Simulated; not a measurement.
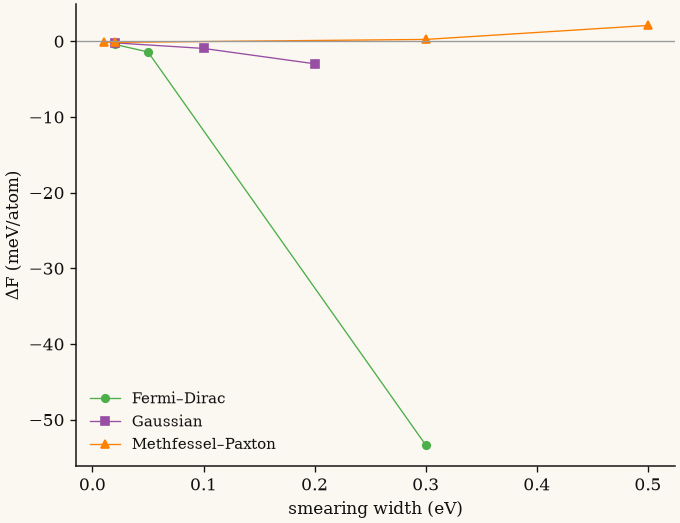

Free energy against smearing width for several smearing schemes.
System: SnPt$_{3}$ (Pm-3m, 4 atoms in the cell).
Method: DFT PBE, scalar-relativistic, plane waves, PAW; cutoff 420 eV, 10×10×10 k-mesh.
ΔF is counted from the tetrahedron result.

Which schemes tolerate a large width?

Fermi–Dirac smearing: −53 meV/atom at 0.3 eV. Gaussian smearing: −3 meV/atom at 0.2 eV. Methfessel–Paxton smearing: 2.1 meV/atom at 0.5 eV. Plain smearing lowers the free energy by a term of second order in the width; Methfessel–Paxton and cold smearing are built to cancel that term.

Time and hardware: 11 timed runs behind this (PBE single point; inputs of 4 atoms) took 2.7 to 4.2 s of wall time each (median 3 s), on 2 threads (processor not recorded). The program was a development build.
